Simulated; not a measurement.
TiO₂

Input

```
crystal:
  lattice:
    - [4.5998373239, 0.0, 0.0]
    - [0.0, 4.5998373239, 0.0]
    - [0.0, 0.0, 2.95921356]
  atoms:
    - { symbol: Ti, position: [0.0, 0.0, 0.5] }
    - { symbol: Ti, position: [0.5, 0.5, 0.0] }
    - { symbol: O, position: [0.30432132, 0.30432132, 0.5] }
    - { symbol: O, position: [0.19567868, 0.80432132, 0.0] }
    - { symbol: O, position: [0.80432132, 0.19567868, 0.0] }
    - { symbol: O, position: [0.69567868, 0.69567868, 0.5] }
hamiltonian:
  xc: blyp
  pseudopotentials: { kind: paw }
kpoints:
  mp_grid: { grid: [6, 6, 9] }
scf:
  occupations: { method: fermi_dirac, width: 0.05 }
output:
  forces: true
  stress: true
  write_density: true
  write_potential: true
  elf: true
  volumetric_format: npy
relax:
  f_tol: 0.01
  max_steps: 40
  cell: { stress_tol: 0.05 }
```

Launched as:

```sh
dft run input.yaml --threads 2 --pin off --max-ram 5632MiB --backend cpu --events-out ev --progress --plain --runs-dir out
```

Below, planes, directions and counts refer to the conventional cell (a = 4.68 Å, b = 4.68 Å, c = 2.98 Å, α = 90.00°, β = 90.00°, γ = 90.00°).

The fields are those of the relaxed geometry.

Space group P4₂/mnm; a cell that goes back to a database of computed crystals (as listed there, or changed since), not necessarily the ambient phase.

Computed with an electronic-structure code, Kohn-Sham DFT of a periodic cell, BLYP, built-in PAW.

The density is the valence pseudo-density of a PAW calculation; it isn't the true density close to the nuclei.

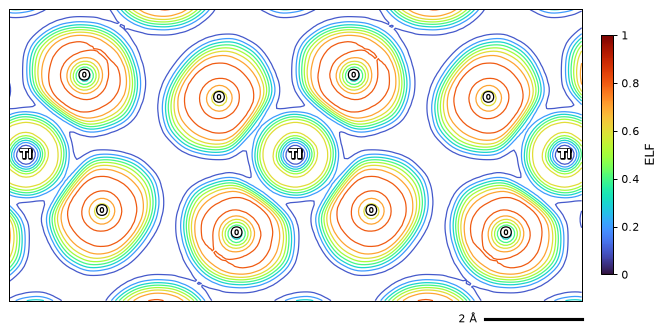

Figure 1. Electron localisation function on the (111) plane of the conventional cell.

> Read the bonding off the picture.

The plane passes through Ti and O nuclei. Ti–O (1.97 Å): the ELF peaks at about 0.80 in the valence shell of O, 0.6 Å from its nucleus, and is about 0.20 at the midpoint (no localised pair shows between them). Ti–O (2.02 Å): the ELF peaks at about 0.85 in the valence shell of O, 0.6 Å from its nucleus, and is about 0.20 at the midpoint: no localised pair shows between them. The features right at Ti lie inside the PAW spheres, where the map follows smoothed inner orbitals and isn't to be read closely.

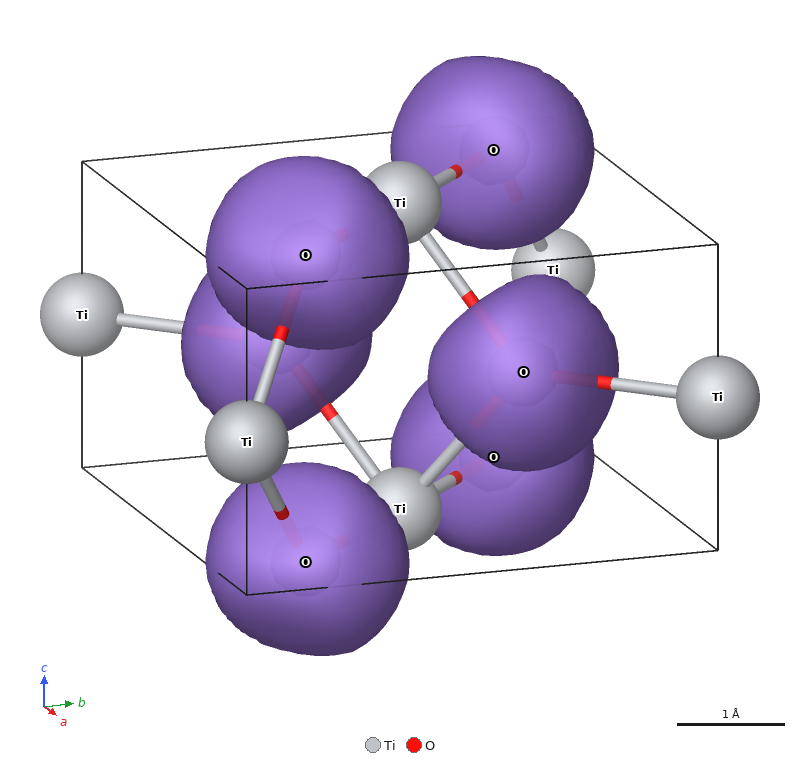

Figure 2. Isosurface of the electron localisation function at 0.65 (purple), seen slightly off an axis. Only the valence region is drawn (cores and ρ < 0.01 e/Å³ removed). Sticks mark near contacts.

> Describe the localisation domains.

At this value the surface marks out four regions wrapped around O (the valence shell of each), counted in one cell of 6 atoms. Regions shared between cells count once.

> Metal or insulator at this level of theory?

It is gapped, with a Kohn–Sham gap of 1.8 eV on the k-point mesh (the band edges may lie off the mesh, which would make the gap smaller).

Run time: the BLYP cell relaxation behind this (6 atoms in its input) took 44 s of wall time on 2 threads of Intel Xeon at 2.5 GHz (Skylake/Cascade Lake), with a peak memory of 0.43 GiB. The host was shared, so the time is rough. The program was a development build.
